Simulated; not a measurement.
# Geometry relaxation, with input and output: Fe3Co3H (part 3 of 3)

Continued. System: Fe3Co3H (slab, 7 atoms in the cell). Method: DFT PBEsol, scalar-relativistic, plane waves, PAW, spin-polarised; cutoff 420 eV, 10×10×1 k-mesh, Gaussian smearing of 0.1 eV, collinear spins. The structure derives from an entry of the Crystallography Open Database. The input holds or restrains some coordinates. It belongs to a series of runs on one base structure; here: H over the place (0/3, 1/3) of the surface cell, its height relaxed.

Output, continued
```
  k-point 2 ↑: bands = ["-93.0969", "-92.9842", "-92.3820", "-85.5470", "-85.5322", "-85.3281", "-56.5234", "-56.5020", "-56.4345", "-56.3872", "-56.3743", "-56.3566", "-55.8814", "-55.7847", "-55.6931", "-51.8465", "-51.7138", "-51.7116", "-51.6813", "-51.6365", "-51.6100", "-51.5524", "-51.4745", "-51.4292", "-5.1219", "-4.0198", "-2.7514", "-2.1323", "-1.9927", "-1.8386", "-1.7264", "-1.4301", "-0.9082", "-0.4495", "-0.4388", "-0.3846", "-0.1517", "-0.0199", "0.0849", "0.1146", "0.2138", "0.5358", "0.6391", "0.8094", "0.9358", "0.9982", "1.0678", "1.1978", "1.2931", "1.3776", "1.3792", "1.4234", "1.8038", "1.9195", "2.0916", "2.1808", "2.3937", "2.6131", "4.0645", "6.3972", "7.7978", "8.7599", "8.8838", "9.2482", "9.8890", "10.4005", "10.7869", "11.7265", "12.3837", "12.8420"]
  k-point 35 ↓: bands = ["-90.9098", "-90.8572", "-90.6952", "-82.3513", "-82.2490", "-82.1862", "-54.4078", "-54.4049", "-54.3639", "-54.3448", "-54.3343", "-54.3288", "-54.3143", "-54.0928", "-54.0643", "-48.6491", "-48.6470", "-48.5996", "-48.5577", "-48.5286", "-48.4936", "-48.4814", "-48.4581", "-48.4561", "-1.1021", "-1.0036", "-0.3708", "-0.2378", "0.1195", "0.3811", "0.4123", "0.5259", "0.5561", "0.6844", "0.8856", "0.9288", "0.9845", "1.1282", "1.4578", "1.9503", "2.2879", "3.3942", "3.5960", "3.6088", "3.6806", "3.7020", "3.8415", "3.9443", "3.9592", "4.2130", "4.4238", "4.4995", "4.6066", "4.6933", "4.7642", "4.7671", "6.1436", "7.2010", "7.9692", "9.6560", "9.8697", "11.1177", "11.1611", "11.3345", "11.4546", "11.7071", "11.9053", "12.2443", "12.2574", "12.4906"]
--- Relaxed structure (5 steps of the walk, 5 accepted, 0 SCFs on fresh bases) ---
  F+E_penalty+E_count = -28638.51934737 eV   max|allowed force component| = 1.902e-5 eV/Å
  atoms:
    - { symbol: Fe, position: [0.5, 0.5, 0.32690999240000007] }
    - { symbol: Co, position: [0.0, 0.0, 0.38076199580000003] }
    - { symbol: Fe, position: [0.5, 0.5, 0.43461399920000005] }
    - { symbol: Co, position: [0.0, 0.0, 0.48745111000000013] }
    - { symbol: Fe, position: [0.5, 0.5, 0.5438155382000001] }
    - { symbol: Co, position: [0.0, 0.0, 0.5914735573000001] }
    - { symbol: H, position: [0.0, 0.3333333333, 0.6373998711993762] }
--- Löwdin populations: 7 sites ---
  site symbol       q [e]    m [muB]
     0     Fe     15.7386     3.1126
     1     Co     16.7920     1.7971
     2     Fe     15.7659     2.8035
     3     Co     16.7714     1.7375
     4     Fe     15.7500     2.6957
     5     Co     16.6743     1.4185
     6      H      1.1721    -0.0807
  spilling = 0.013358 (of n_electrons = 100.000000)
```

File populations.tsv
```
# site	symbol	l	j	q_up	q_dn
# orbitals = lowdin
# n_electrons = 100.000000
# spilling = 0.013358
0	Fe	0_3S	-	0.996510	0.996673
0	Fe	0_4S	-	0.540774	0.466691
0	Fe	1_3P	-	2.998700	2.997799
0	Fe	2_3D	-	4.889618	1.851836
1	Co	0_3S	-	0.993508	0.993242
1	Co	0_4S	-	0.481033	0.491307
1	Co	1_3P	-	2.999013	2.998078
1	Co	2_3D	-	4.820994	3.014855
2	Fe	0_3S	-	0.992984	0.993435
2	Fe	0_4S	-	0.479581	0.486552
2	Fe	1_3P	-	2.998628	2.998287
2	Fe	2_3D	-	4.813490	2.002903
3	Co	0_3S	-	0.993226	0.993248
3	Co	0_4S	-	0.465839	0.487998
3	Co	1_3P	-	2.998803	2.998059
3	Co	2_3D	-	4.796580	3.037604
4	Fe	0_3S	-	0.992204	0.992576
4	Fe	0_4S	-	0.464780	0.478241
4	Fe	1_3P	-	2.998117	2.997840
4	Fe	2_3D	-	4.767752	2.058447
5	Co	0_3S	-	0.991947	0.992224
5	Co	0_4S	-	0.414736	0.428275
5	Co	1_3P	-	2.997530	2.997229
5	Co	2_3D	-	4.642195	3.210175
6	H	0_1S	-	0.545689	0.626392
```

Trajectory as extended XYZ (Å, eV, eV/Å), 5 frames, from step=1 to step=5
```
7
Lattice="2.8004 0.0000 0.0000 0.0000 2.8004 0.0000 0.0000 0.0000 26.0010" Properties=species:S:1:pos:R:3:forces:R:3 step=1 energy=-28638.49141
Fe    1.4002    1.4002    8.5000    0.0000  -0.0020   0.3239
Co    0.0000    0.0000    9.9002    0.0000   0.0037  -0.4468
Fe    1.4002    1.4002   11.3004    0.0000   0.0025   0.1613
Co    0.0000    0.0000   12.6742    0.0000  -0.0463   0.0667
Fe    1.4002    1.4002   14.1398    0.0000  -0.1870  -0.2466
Co    0.0000    0.0000   15.3789    0.0000  -0.1359   0.7667
H     0.0000    0.9335   16.6589    0.0000   0.3650  -0.6256
7
Lattice="2.8004 0.0000 0.0000 0.0000 2.8004 0.0000 0.0000 0.0000 26.0010" Properties=species:S:1:pos:R:3:forces:R:3 step=2 energy=-28638.51595
Fe    1.4002    1.4002    8.5000    0.0000  -0.0021   0.3233
Co    0.0000    0.0000    9.9002    0.0000   0.0045  -0.4468
Fe    1.4002    1.4002   11.3004    0.0000   0.0022   0.1580
Co    0.0000    0.0000   12.6742    0.0000  -0.0470   0.0720
Fe    1.4002    1.4002   14.1398    0.0000  -0.2021  -0.2518
Co    0.0000    0.0000   15.3789    0.0000  -0.3691   0.3749
H     0.0000    0.9335   16.6022    0.0000   0.6132  -0.2296
7
Lattice="2.8004 0.0000 0.0000 0.0000 2.8004 0.0000 0.0000 0.0000 26.0010" Properties=species:S:1:pos:R:3:forces:R:3 step=3 energy=-28638.51932
Fe    1.4002    1.4002    8.5000    0.0000  -0.0022   0.3232
Co    0.0000    0.0000    9.9002    0.0000   0.0049  -0.4462
Fe    1.4002    1.4002   11.3004    0.0000   0.0021   0.1568
Co    0.0000    0.0000   12.6742    0.0000  -0.0472   0.0760
Fe    1.4002    1.4002   14.1398    0.0000  -0.2094  -0.2568
Co    0.0000    0.0000   15.3789    0.0000  -0.5019   0.1668
H     0.0000    0.9335   16.5755    0.0000   0.7537  -0.0200
7
Lattice="2.8004 0.0000 0.0000 0.0000 2.8004 0.0000 0.0000 0.0000 26.0010" Properties=species:S:1:pos:R:3:forces:R:3 step=4 energy=-28638.51932
Fe    1.4002    1.4002    8.5000    0.0000  -0.0022   0.3232
Co    0.0000    0.0000    9.9002    0.0000   0.0049  -0.4464
Fe    1.4002    1.4002   11.3004    0.0000   0.0021   0.1568
Co    0.0000    0.0000   12.6742    0.0000  -0.0472   0.0759
Fe    1.4002    1.4002   14.1398    0.0000  -0.2094  -0.2566
Co    0.0000    0.0000   15.3789    0.0000  -0.5019   0.1671
H     0.0000    0.9335   16.5755    0.0000   0.7536  -0.0200
7
Lattice="2.8004 0.0000 0.0000 0.0000 2.8004 0.0000 0.0000 0.0000 26.0010" Properties=species:S:1:pos:R:3:forces:R:3 step=5 energy=-28638.51935
Fe    1.4002    1.4002    8.5000    0.0000  -0.0022   0.3231
Co    0.0000    0.0000    9.9002    0.0000   0.0050  -0.4463
Fe    1.4002    1.4002   11.3004    0.0000   0.0021   0.1567
Co    0.0000    0.0000   12.6742    0.0000  -0.0472   0.0762
Fe    1.4002    1.4002   14.1398    0.0000  -0.2100  -0.2570
Co    0.0000    0.0000   15.3789    0.0000  -0.5150   0.1473
H     0.0000    0.9335   16.5731    0.0000   0.7674   0.0000
```

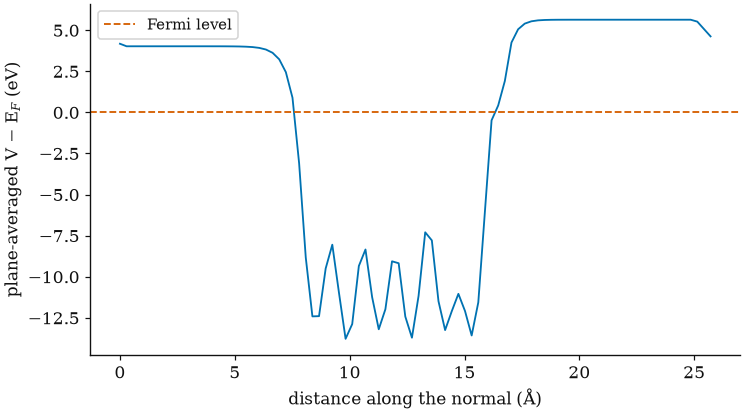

Figure 1. Plane average of the electrostatic potential energy of an electron across the cell, from the Fermi level. The vacuum level lies 5.64 eV above the Fermi level on the upper side and 4.03 eV on the lower.

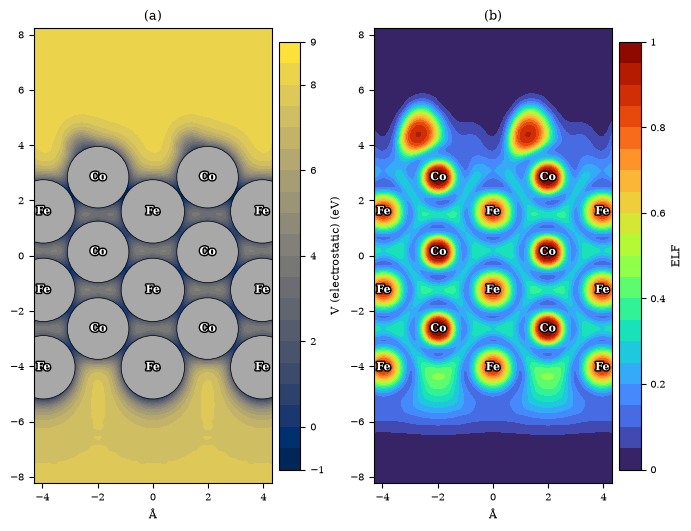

Figure 2. (a) electrostatic potential (local pseudopotential plus Hartree) felt by an electron; (b) electron localisation function on the (110) plane of the calculation cell, a cut from vacuum to vacuum. Grey discs, where drawn, cover atomic cores. Atoms in the plane: Fe and Co. Fe–Co (2.34 Å): the ELF is about 0.25 at the midpoint; no localised pair between them. Fe–Co (2.41 Å): the ELF is about 0.25 at the midpoint (no shared electron pair). Fe–Co (2.46 Å): the ELF is about 0.25 at the midpoint; no localised pair between them. The strong features right at Fe and Co lie inside the PAW spheres (semicore, d or f shells) and say nothing about bonding. The fields are those of the smooth PAW valence density.

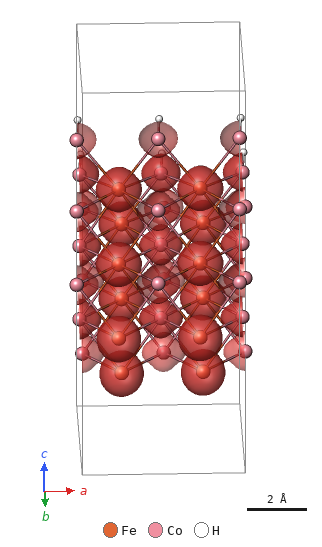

Figure 3. Isosurface of the spin density at +0.3 e/Å³ (red), seen at an oblique angle. Sticks mark near contacts. The cell of the calculation (7 atoms) carries 13.2 μB net.

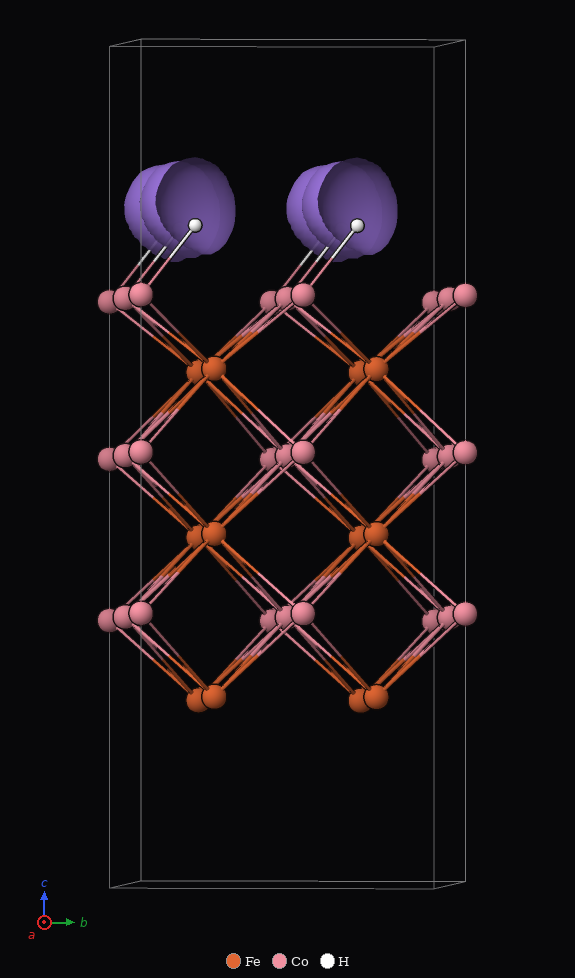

Figure 4. Isosurface of the electron localisation function at 0.85 (purple), seen at an oblique angle. Only the valence region is drawn (cores and ρ < 0.01 e/Å³ removed). Sticks mark near contacts. The ELF exceeds this value in one region around a hydrogen nucleus, counted in one cell of 7 atoms.  Values along some short contacts: Co–H (1.52 Å): the ELF climbs to about 1 towards the hydrogen, as it does in any bond to H. Fe–Co (2.34 Å): the ELF is about 0.25 at the midpoint; no localised pair between them.

The run was set up as follows.

Input
```yaml
crystal:
  lattice:
    - [2.8004162579, 0.0, 0.0]
    - [0.0, 2.8004162579, 0.0]
    - [0.0, 0.0, 26.0010406447]
  atoms:
    - { symbol: Fe, position: [0.5, 0.5, 0.3269099924], spin: 3.21 }
    - { symbol: Co, position: [0.0, 0.0, 0.3807619958], spin: 1.97 }
    - { symbol: Fe, position: [0.5, 0.5, 0.4346139992], spin: 2.99 }
    - { symbol: Co, position: [0.0, 0.0, 0.48745111], spin: 1.94 }
    - { symbol: Fe, position: [0.5, 0.5, 0.5438155382], spin: 2.86 }
    - { symbol: Co, position: [0.0, 0.0, 0.5914735573], spin: 2.01 }
    - { symbol: H, position: [0.0, 0.3333333333, 0.6407023561], spin: 1.0 }
basis:
  ecutwfc: 420
kpoints:
  mp_grid: { grid: [10, 10, 1] }
hamiltonian:
  xc: pbesol
scf:
  occupations: { method: gaussian, width: 0.1 }
output:
  forces: true
  eigenvalues: true
  populations: true
  write_density: true
  write_potential: true
  elf: true
  volumetric_format: npy
magnetization:
  spin_polarized: true
relax:
  adjacent_minimum: "off"
  f_tol: 0.02
  max_steps: 25
  constraints: [{ sites: [0, 1, 2, 3, 4, 5] }, { site: 6, fix: xy }]
efield:
  axis: 3
  dipole_correction: true
  ramp_width: 0.04
```

Command:
```bash
dft run input.yaml --threads 4 --pin off --max-ram 10240MiB --backend cpu --events-out ev --progress --plain --runs-dir out
```

Summary

| quantity | value |
| --- | --- |
| outcome | converged under the restraints of the input |
| electrons treated | 100 |
| free energy | −28638.5193 eV |
| work function, top face | 5.64 eV |
| work function, bottom face | 4.03 eV |
| Fermi energy | 3.026 eV |
| gap on the k-point mesh | none (metallic) |
| net moment of the cell | 13.15 μB |
| integrated absolute moment | 13.87 μB |
| final volume | 203.91 Å³ |
| work function (upper face) | 5.64 eV |
| largest force (length of the vector) at the end, held atoms and coordinates included | 0.767 eV/Å |
| hardware | 4 threads of Arm Neoverse V2, 24 GiB of memory available, shared host |
| wall time | 3.4 min (CPU time 13 min) |
| peak memory | 1.1 GiB |

Notes

The program warns: the exchange-correlation potential is rough where the density is thin.
